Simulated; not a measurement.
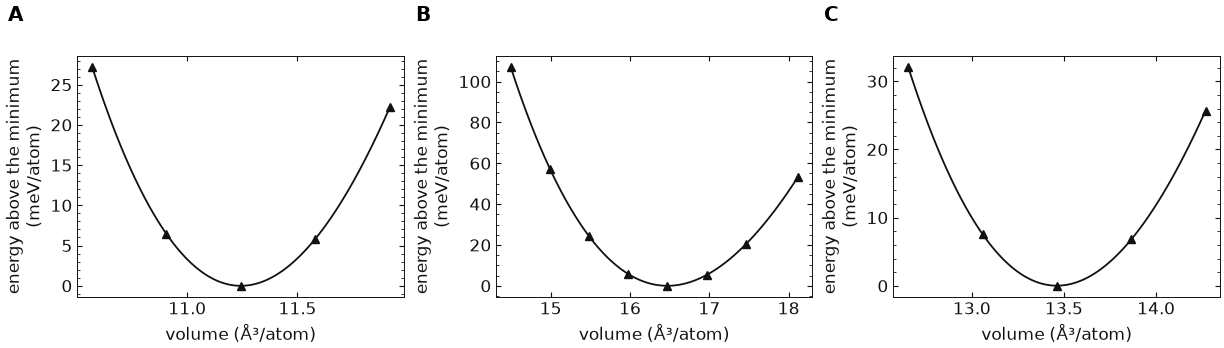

Each panel shows the energy above the minimum against volume for one of these solids: Al₃Ru₂, I4/mmm (No. 139); AlCo, Pm-3m (No. 221); Ti, P6/mmm (No. 191).

Method: third-order Birch-Murnaghan fit to density functional energies at scaled volumes of the given relaxed cell, shape and atoms relaxed at each volume (as far as symmetry leaves them free); energies count from the fitted minimum; plane waves with PAW datasets, Γ-centred k mesh. Level: PBEsol, no spin polarisation.

### Which panel belongs to which solid?

A is AlCo (energy above the minimum from 0.0 meV/atom to 27.2 meV/atom, V0 11.24 Å³/atom, B0 194 GPa); B is Ti (energy above the minimum from 0.0 meV/atom to 107.2 meV/atom, V0 16.47 Å³/atom, B0 120 GPa); C is Al₃Ru₂ (energy above the minimum from 0.0 meV/atom to 32.1 meV/atom, V0 13.46 Å³/atom, B0 189 GPa).

For AlCo, limits of the calculation: no spin polarisation, a magnetic state may lie lower.

For Ti, limits of the calculation: lies under the reference phase in this functional.

Run times: 18 of the runs behind this (inputs of 2 to 5 atoms) took 2 to 63 s of wall time each (median 8.9 s), on 1 to 4 threads of various AMD EPYC, Arm Neoverse and Intel Xeon processors. The hosts were shared, and the program was a development build.
